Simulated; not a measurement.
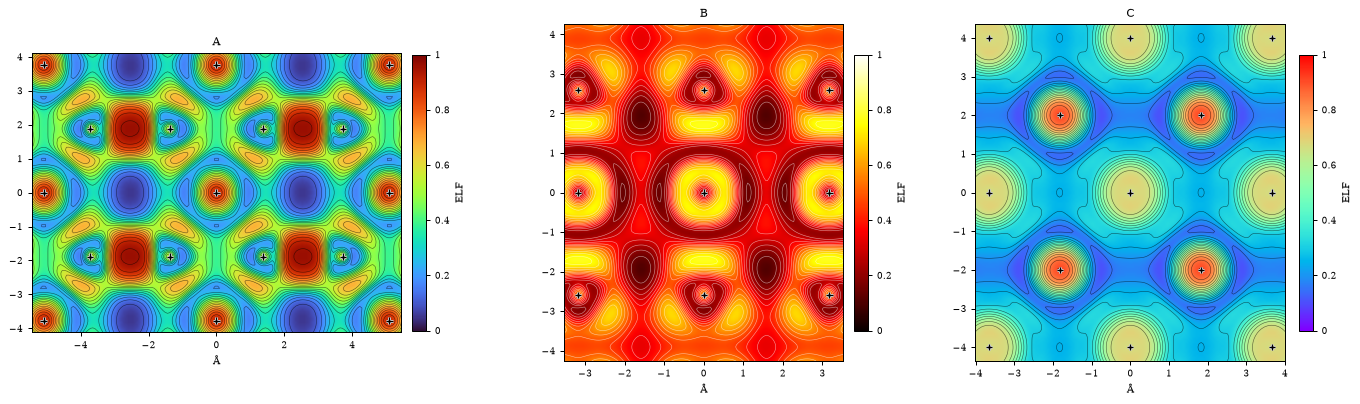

The ELF of 3 systems, each on a plane through atoms (crosses mark nuclei in the plane).

Theory: Kohn-Sham DFT of a periodic cell, PBEsol, built-in PAW.

System 1: MnPt, the (11̄0) plane of the conventional cell. Space group P4/mmm; computed pressure about −4 GPa in this cell; spin-polarised.

```yaml
crystal:
  lattice:
    - [2.83000, 0.00000, 0.00000]
    - [0.00000, 2.83000, 0.00000]
    - [0.00000, 0.00000, 3.66000]
  atoms:
    - { symbol: Pt, position: [0.50000, 0.50000, 0.50000] }
    - { symbol: Mn, position: [0.00000, 0.00000, 0.00000] }
```

System 2: Si2Mo, the (100) plane of the conventional cell. Space group I4/mmm.

System 3: FeSi2, the (110) plane of the conventional cell. Space group P4/mmm; not relaxed (largest force 0.4 eV/Å); computed pressure about 3 GPa in this cell; the program warned that a starting moment wasn't kept; spin-polarised, but the moments vanished.

Which map belongs to which system?

Answer. Panel A is system 3, FeSi2: the plane holds Fe and Si. Fe–Si (2.33 Å): the ELF peaks at about 0.65 in the valence shell of Si, 0.9 Å from its nucleus, and is about 0.45 at the midpoint. Panel B is system 2, Si2Mo: the plane holds Mo and Si. Si–Mo (2.60 Å): the ELF peaks at about 0.75 in the valence shell of Si, 0.9 Å from its nucleus, and is about 0.40 at the midpoint. Panel C is system 1, MnPt: the plane holds Pt and Mn. Mn–Pt (2.71 Å): the ELF is about 0.30 at the midpoint.

Time and hardware: 3 timed runs behind this (PBEsol single point; inputs of 2 to 3 atoms) took 5.6 to 8.9 s of wall time each, on 2 threads of AMD EPYC (Zen 3). Launch command: `dft run input.yaml --threads 2 --pin off --max-ram 5632MiB --backend cpu --events-out ev --progress --plain --runs-dir out`. The hosts were shared, and the program was a development build.
